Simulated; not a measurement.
**Single-point calculation, with input and output: HfO₂ (part 2 of 2)**

Continued. System: HfO₂ (P2₁/c, 24 atoms in the cell). Method: DFT PBE, scalar-relativistic, plane waves, PAW, no spin polarisation; cutoff 420 eV, 2×2×2 k-mesh, Gaussian smearing of 0.02 eV. The structure derives from a Materials Project entry. It belongs to a series of runs on one base structure; here: the perfect crystal in a cell of 24 atoms.

Geometry of the input (Å; fractional positions):
```
4.2678  0.0000  5.2716
-5.1609  5.2121  0.0053
-5.1609  -5.2121  0.0053
Hf 0.7084  0.9449  0.4878
Hf 0.7084  0.4449  0.9878
Hf 0.7916  0.0122  0.0551
Hf 0.7916  0.5122  0.5551
Hf 0.2916  0.5551  0.0122
Hf 0.2916  0.0551  0.5122
Hf 0.2084  0.4878  0.4449
Hf 0.2084  0.9878  0.9449
O  0.9766  0.1351  0.3923
O  0.9766  0.6351  0.8923
O  0.5234  0.6077  0.3649
O  0.5234  0.1077  0.8649
O  0.0234  0.3649  0.1077
O  0.0234  0.8649  0.6077
O  0.4766  0.8923  0.1351
O  0.4766  0.3923  0.6351
O  0.3484  0.8050  0.4763
O  0.3484  0.3050  0.9763
O  0.1516  0.5237  0.6950
O  0.1516  0.0237  0.1950
O  0.6516  0.6950  0.0237
O  0.6516  0.1950  0.5237
O  0.8484  0.9763  0.8050
O  0.8484  0.4763  0.3050
```

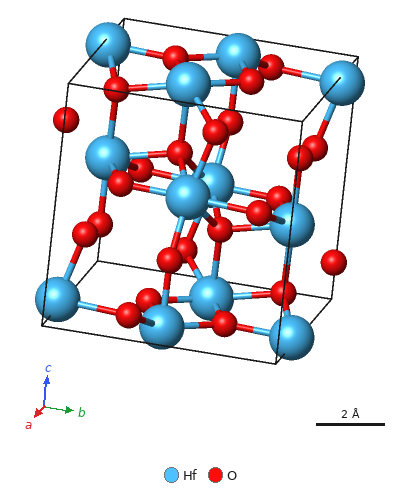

Fig. 1: The input geometry (ball-and-stick view of the cell of the calculation, seen slightly off an axis).

**What the program printed, continued**
```
  k-point 1: bands = ["-46.7668", "-46.7622", "-46.7582", "-46.7576", "-46.7555", "-46.7520", "-46.7508", "-46.7504", "-15.7707", "-15.7526", "-15.7290", "-15.7099", "-15.7013", "-15.7009", "-15.6616", "-15.6397", "-15.5758", "-15.5746", "-15.5185", "-15.5129", "-15.4908", "-15.4712", "-15.4578", "-15.4409", "-15.4170", "-15.4139", "-15.4037", "-15.3897", "-15.3848", "-15.3731", "-15.3503", "-15.3416", "-3.8739", "-3.5758", "-3.1232", "-3.0059", "-3.0002", "-2.9695", "-2.9677", "-2.8417",
      "-2.6089", "-2.5804", "-2.4447", "-2.4189", "-2.3857", "-2.3527", "-2.2983", "-2.2983", "3.3393", "3.3394", "3.3429", "3.3463", "3.3488", "3.3491", "3.3505", "3.3523", "3.3544", "3.3547", "3.3552", "3.3574", "3.3574", "3.3603", "3.3634", "3.3646", "3.3650", "3.3664", "3.3681", "3.3708", "3.3709", "3.3723", "3.3732", "3.3740", "3.3742", "3.3759", "3.3765", "3.3775", "3.3783", "3.3787", "3.3803", "3.3807",
      "3.3823", "3.3830", "3.3859", "3.3863", "3.3891", "3.3897", "3.3904", "3.3924", "3.3932", "3.3942", "3.3989", "3.4005", "3.4031", "3.4043", "3.4048", "3.4145", "3.4153", "3.4176", "3.4240", "3.4337", "3.4385", "3.4411", "3.4580", "3.4590", "8.8646", "8.9015", "8.9457", "8.9787", "9.0256", "9.3013", "9.4113", "9.5032", "9.5850", "9.6651", "9.7877", "9.8718", "9.9745", "10.1368", "10.2103", "10.2588",
      "10.3359", "10.3862", "10.6321", "10.9452", "11.0565", "11.1110", "11.2054", "11.2512", "11.4038", "11.5211", "11.7038", "11.7207", "11.7885", "11.7895", "11.9699", "12.0338", "12.1187", "12.1829", "12.2565", "12.2598", "12.3294", "12.3608", "12.5211", "12.6108", "12.6524", "12.8518", "12.8984", "12.9117", "13.0310", "13.2397", "13.3644", "13.3723", "17.9654", "18.4475", "18.4633", "18.6040", "18.6520", "18.8859", "19.0050", "19.1400",
      "19.2953", "19.4184", "19.5203", "19.6388", "19.8040", "19.9003", "19.9755", "20.0562", "20.2727", "20.2751", "20.5297", "20.5786", "20.7796", "20.8186", "21.0678", "21.2891", "21.3518", "21.4966", "21.6269", "21.8647", "21.8781", "22.1449", "22.1978"]
  k-point 2: bands = ["-46.7686", "-46.7598", "-46.7598", "-46.7547", "-46.7540", "-46.7536", "-46.7536", "-46.7495", "-15.7796", "-15.7602", "-15.7602", "-15.7556", "-15.7199", "-15.7097", "-15.7097", "-15.6100", "-15.5218", "-15.5184", "-15.5184", "-15.4977", "-15.4862", "-15.4708", "-15.4398", "-15.4398", "-15.4167", "-15.4063", "-15.4059", "-15.4059", "-15.3692", "-15.3612", "-15.3612", "-15.3483", "-4.0701", "-3.3673", "-3.3673", "-3.0877", "-3.0877", "-2.9207", "-2.8994", "-2.8557",
      "-2.5559", "-2.4513", "-2.4513", "-2.3904", "-2.3424", "-2.2918", "-2.2918", "-2.2848", "3.3355", "3.3424", "3.3424", "3.3463", "3.3494", "3.3500", "3.3509", "3.3509", "3.3517", "3.3555", "3.3555", "3.3591", "3.3591", "3.3596", "3.3615", "3.3663", "3.3678", "3.3688", "3.3697", "3.3700", "3.3700", "3.3718", "3.3740", "3.3748", "3.3748", "3.3761", "3.3761", "3.3770", "3.3773", "3.3813", "3.3813", "3.3816",
      "3.3818", "3.3838", "3.3838", "3.3848", "3.3876", "3.3888", "3.3888", "3.3914", "3.3939", "3.3939", "3.3962", "3.3977", "3.4042", "3.4042", "3.4050", "3.4062", "3.4159", "3.4282", "3.4282", "3.4335", "3.4411", "3.4411", "3.4414", "3.4810", "8.3968", "8.5950", "8.8971", "9.2445", "9.2853", "9.3139", "9.3139", "9.5548", "9.5548", "9.7660", "9.8213", "9.8213", "10.1579", "10.1579", "10.2723", "10.3210",
      "10.6282", "10.6282", "10.6917", "10.6935", "10.9095", "10.9095", "11.1810", "11.3175", "11.3195", "11.3455", "11.3455", "11.6596", "11.6596", "11.7765", "12.0857", "12.0857", "12.0922", "12.1694", "12.3619", "12.3645", "12.4879", "12.5009", "12.5009", "12.7133", "12.7133", "12.7649", "13.0057", "13.0689", "13.0689", "13.1577", "13.1685", "13.6526", "18.0715", "18.2845", "18.2845", "18.4870", "18.7383", "18.9520", "19.0434", "19.0434",
      "19.2651", "19.2651", "19.4307", "19.6892", "19.7661", "19.9548", "19.9548", "19.9909", "20.3686", "20.4003", "20.4003", "20.5057", "20.6625", "20.7727", "20.7727", "21.0045", "21.1774", "21.5725", "21.7311", "21.7311", "21.9204", "22.3539", "22.5056"]
```

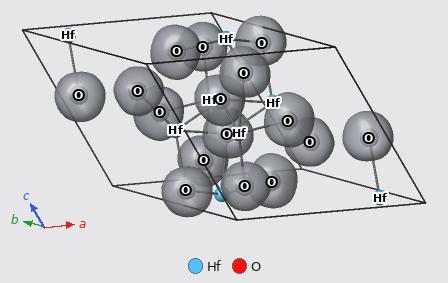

Fig. 2: Isosurface of the electron localisation function at 0.65 (grey), seen at an oblique angle. Core shells and regions of very low density are left out. Sticks mark near contacts. The outline is the calculation cell. Values along some short contacts: Hf–O (2.05 Å): the ELF peaks at about 0.85 in the valence shell of O, 0.6 Å from its nucleus, and drops to about 0.20 between the two atoms. Hf–O (2.15 Å): the ELF peaks at about 0.85 in the valence shell of O, 0.6 Å from its nucleus, and drops to about 0.20 between the two atoms. The plotted fields are those of the smooth pseudo-waves, so they aren't physical inside the PAW spheres.

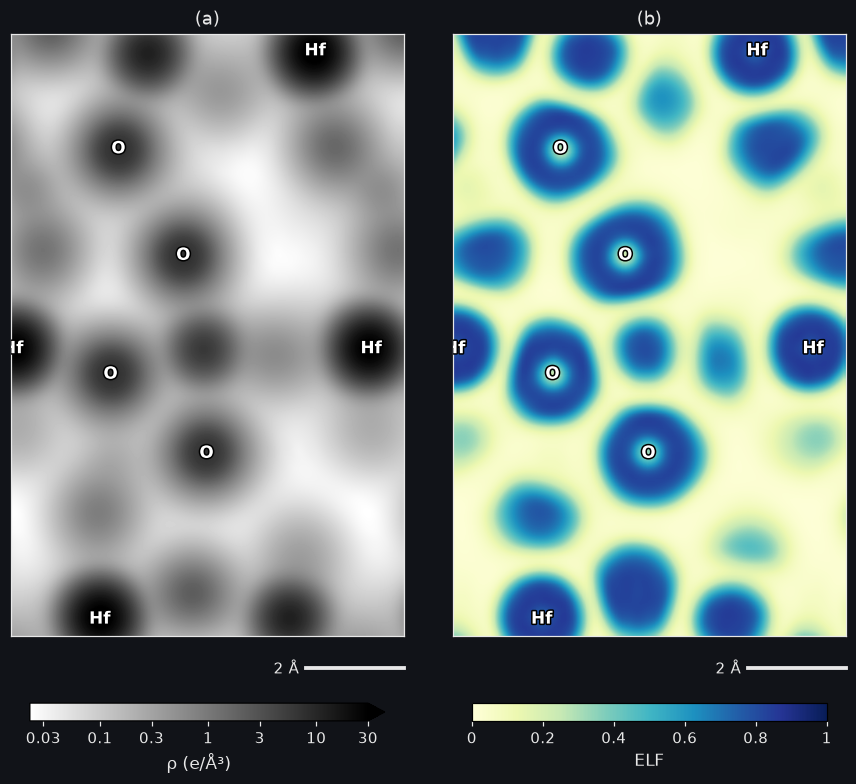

Fig. 3: (a) valence electron density; (b) ELF on the (110) plane of the calculation cell. Hf–O (2.07 Å): ρ at the midpoint is about 0.8 e/Å³; the ELF peaks at about 0.85 in the valence shell of O, 0.6 Å from its nucleus, and drops to about 0.20 between the two atoms. Away from the nuclei the density in this plane falls to 0.02 e/Å³ at its lowest. The strong features right at Hf lie inside the PAW spheres (semicore, d or f shells) and say nothing about bonding.

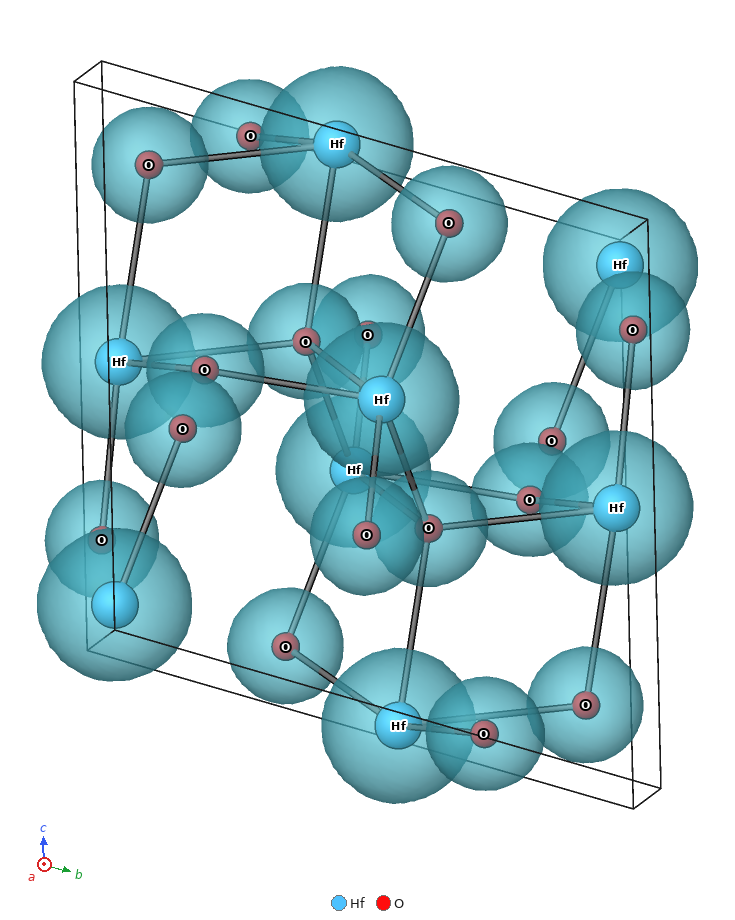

Fig. 4: Isosurface of the valence pseudo-density at 1.5 e/Å³ (cyan), seen at an oblique angle. Sticks mark near contacts. The outline is the calculation cell. At this value the density breaks into separate islands; it holds about 75 % of the electrons treated as valence (semicore included). It is pinched off along the Hf–O (2.05 Å), Hf–O (2.15 Å) and Hf–O (2.27 Å) contacts. On the grid the lowest density along these lines, outside the cores, is 0.78 e/Å³ (Hf–O, 2.05 Å), 0.62 e/Å³ (Hf–O, 2.15 Å) and 0.46 e/Å³ (Hf–O, 2.27 Å).

**Results in brief**

```csv
quantity,value
outcome,converged
space group (tolerance 0.01 Å),P2₁/c (14)
electrons treated,304
free energy,−134893.4385 eV
Fermi energy,15.809 eV
gap on the k-point mesh,4.31 eV
pressure,0.02 GPa
largest force (length of the vector),0.005 eV/Å
wall time,3.6 s (CPU time 23 s)
peak memory,0.95 GiB
```

**Remarks**

Spin–orbit coupling is left out, which matters for Hf.

Hardware: 8 threads of Arm Neoverse V1. The host was shared, and the program was a development build.
